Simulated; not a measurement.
CeAl₁₅N₁₆ (cell charge +1, with a compensating background) (cell with a defect)

Input file:

```
crystal:
  lattice:
    - [3.1302036629, -5.4216717821, 0.0]
    - [3.1302036629, 5.4216717821, 0.0]
    - [0.0, 0.0, 10.0360387109]
  atoms:
    - { symbol: Ce, position: [0.6641057736, 0.328686428, 0.2590232321] }
    - { symbol: Al, position: [0.6666179471, 0.3333456591, 0.7421260629] }
    - { symbol: Al, position: [0.164131817, 0.3283876039, 0.2451120652] }
    - { symbol: Al, position: [0.1686483278, 0.3374217384, 0.7518334504] }
    - { symbol: Al, position: [0.6715543049, 0.8358249614, 0.2451102111] }
    - { symbol: Al, position: [0.6625283875, 0.8313122028, 0.7518358901] }
    - { symbol: Al, position: [0.1641517496, 0.8358066408, 0.2451118804] }
    - { symbol: Al, position: [0.1686611431, 0.831307791, 0.7518340303] }
    - { symbol: Al, position: [0.3245783633, 0.1623277555, 0.5121222629] }
    - { symbol: Al, position: [0.3283162517, 0.1642015373, 0.9898042559] }
    - { symbol: Al, position: [0.8375993428, 0.1623420033, 0.5121085234] }
    - { symbol: Al, position: [0.8357047424, 0.1642120271, 0.9898214007] }
    - { symbol: Al, position: [0.3332674365, 0.6666710746, 0.4960697296] }
    - { symbol: Al, position: [0.3332446183, 0.666664402, 0.999872863] }
    - { symbol: Al, position: [0.8376198148, 0.6753766499, 0.5121323421] }
    - { symbol: Al, position: [0.8357140656, 0.6716019906, 0.9898101758] }
    - { symbol: "N", position: [0.6661919757, 0.3327872682, 0.491040098] }
    - { symbol: "N", position: [0.6665744549, 0.3333400307, 0.9380580887] }
    - { symbol: "N", position: [0.1650025492, 0.330140911, 0.4390582946] }
    - { symbol: "N", position: [0.1697733458, 0.3397384429, 0.9373613253] }
    - { symbol: "N", position: [0.6697925649, 0.8349332855, 0.4390602519] }
    - { symbol: "N", position: [0.6601735632, 0.8301388417, 0.937363738] }
    - { symbol: "N", position: [0.1650011892, 0.834934755, 0.4390620364] }
    - { symbol: "N", position: [0.1697808614, 0.8301285188, 0.9373560285] }
    - { symbol: "N", position: [0.2987061415, 0.1492526915, 0.1741389264] }
    - { symbol: "N", position: [0.3246513603, 0.1623642918, 0.698663525] }
    - { symbol: "N", position: [0.8499233444, 0.1499950628, 0.1763340879] }
    - { symbol: "N", position: [0.8375983484, 0.1623647866, 0.6986537216] }
    - { symbol: "N", position: [0.3332794792, 0.6666620402, 0.1919499713] }
    - { symbol: "N", position: [0.3332794374, 0.6666735167, 0.6858076153] }
    - { symbol: "N", position: [0.8534109801, 0.706133913, 0.174428094] }
    - { symbol: "N", position: [0.8376002319, 0.6753167387, 0.6986690577] }
  host:
    lattice:
      - [3.1302036629, 0.0, 0.0]
      - [-1.5651018314, 2.7108358911, 0.0]
      - [0.0, 0.0, 5.0180193555]
    atoms:
      - { symbol: Al, position: [0.6666666667, 0.3333333333, 0.4992349453] }
      - { symbol: Al, position: [0.3333333333, 0.6666666667, 0.9992349453] }
      - { symbol: "N", position: [0.6666666667, 0.3333333333, 0.8807650547] }
      - { symbol: "N", position: [0.3333333333, 0.6666666667, 0.3807650547] }
total_charge: 1
basis:
  ecutwfc: 420
  xc_grid: 2
kpoints:
  mp_grid: { grid: [2, 2, 2], shift: [0.0, 0.0, 0.0] }
hamiltonian:
  xc: pbe
  hubbard: { sites: [{ species: Ce, l: f, u_eff: 5.0 }] }
scf:
  occupations: { method: gaussian, width: 0.02 }
output:
  forces: true
  stress: false
  eigenvalues: true
  charged_corrections:
    defect_position: [0.66666667, 0.33333333, 0.24961747]
    epsilon: [[8.2877, 0.0, 0.0], [0.0, 8.2877, 0.0], [0.0, 0.0, 9.8361]]
  write_density: true
  write_potential: true
  elf: true
  volumetric_format: npy
relax:
  adjacent_minimum: "off"
  f_tol: 0.03
  max_steps: 40
```

Launched as:

```sh
dft run input.yaml --threads 8 --pin off --max-ram 14336MiB --backend cpu --events-out ev --progress --plain --runs-dir out
```

The fields are those of the relaxed geometry.

Computed without spin polarisation; Hubbard U of 5 eV on Ce f only.

All numbers below come from DFT PBE+U, scalar-relativistic, plane waves, PAW.

The density is the valence pseudo-density of a PAW calculation; it isn't the true density close to the nuclei.

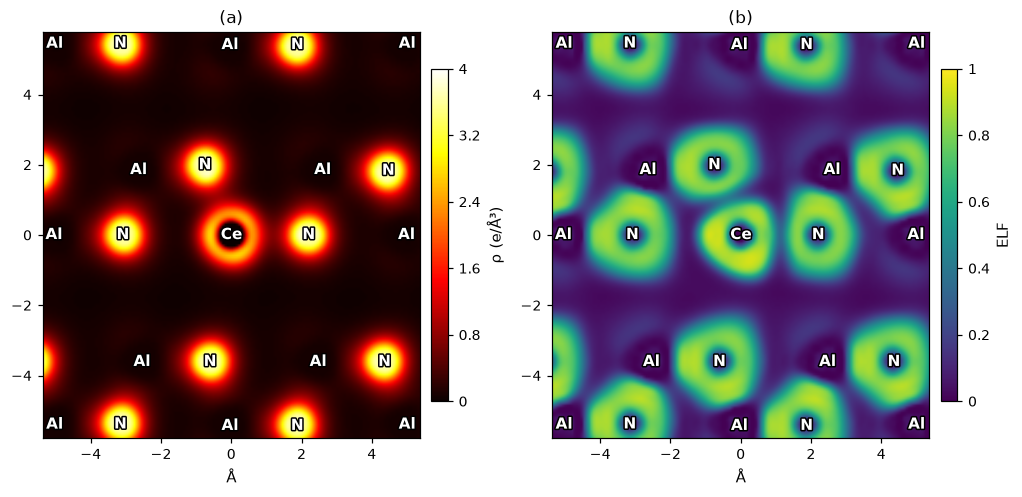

Figure 1. (a) valence pseudo-density; (b) ELF on the (110) plane of the calculation cell.

Q: Read the bonding off the picture.

A: Atoms in the plane: Ce, Al and N.
Al–N (1.88 Å): ρ at the midpoint is about 0.7 e/Å³; the ELF peaks at about 0.90 between the atoms: a shared but strongly polarised pair.
Ce–N (2.12 Å): the density is about 0.95 e/Å³ at the midpoint; the ELF peaks at about 0.80 in the valence shell of N, 0.6 Å from its nucleus, and drops to about 0.40 between the two atoms.
Al–N (1.90 Å): ρ is about 0.67 e/Å³ halfway; the ELF peaks at about 0.90 between the atoms, as expected for a shared but strongly polarised pair.
Al–N (1.94 Å): the density is about 0.62 e/Å³ at the midpoint; the ELF peaks at about 0.90 in the valence shell of N, 0.8 Å from its nucleus, and is about 0.85 at the midpoint.
Ce–N (2.21 Å): the density is about 0.78 e/Å³ at the midpoint; the ELF peaks at about 0.85 in the valence shell of N, 0.6 Å from its nucleus, and drops to about 0.35 between the two atoms.
Between the atoms the lowest density in this plane is 0.04 e/Å³.
The features right at Ce lie inside the PAW spheres, where the map follows smoothed inner orbitals and isn't to be read closely.

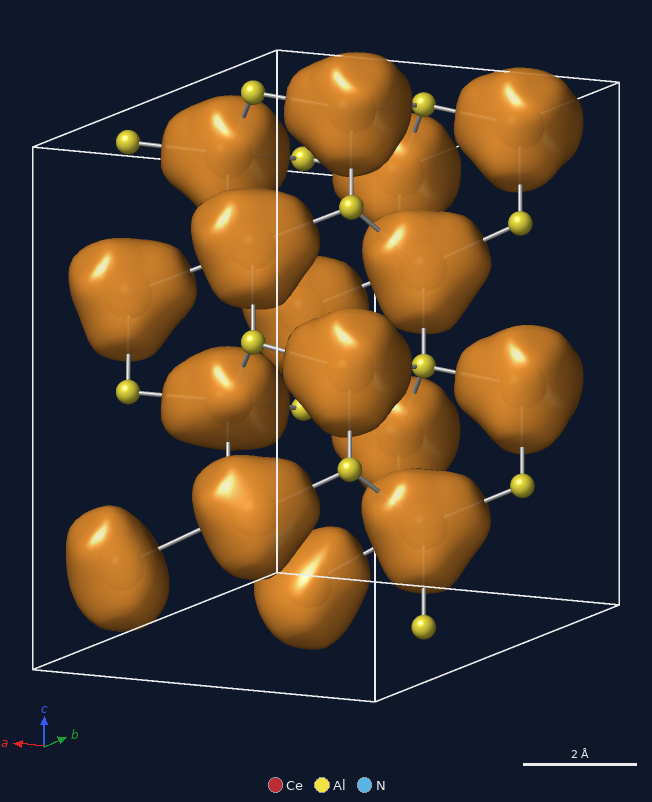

Figure 2. Isosurface of the ELF at 0.65 (orange), seen at an oblique angle. Only the valence region is drawn (cores and ρ < 0.01 e/Å³ removed). Sticks mark near contacts.

Q: Describe the localisation domains.

A: The surface consists of 16 regions on N in which the atom's valence shell and bonds are merged, counted in one cell of 32 atoms. Any copies at cell faces, edges or corners count once.


Al–N (1.86 Å): the ELF peaks at about 0.90 in the valence shell of N, 0.8 Å from its nucleus, and is about 0.85 at the midpoint.

Q: Does the calculation make it a metal, or give it a gap?

A: It is gapped, with a Kohn–Sham gap of 1.9 eV at the computed k-points (the band edges may lie off the mesh, which would make the gap smaller).

Run time: the PBE+U relaxation behind this (32 atoms in its input) took 28 s of wall time on 8 threads of Intel Xeon at 2.7 GHz, with a peak memory of 1.8 GiB. The machine was shared, so the time is rough. The program was a development build.
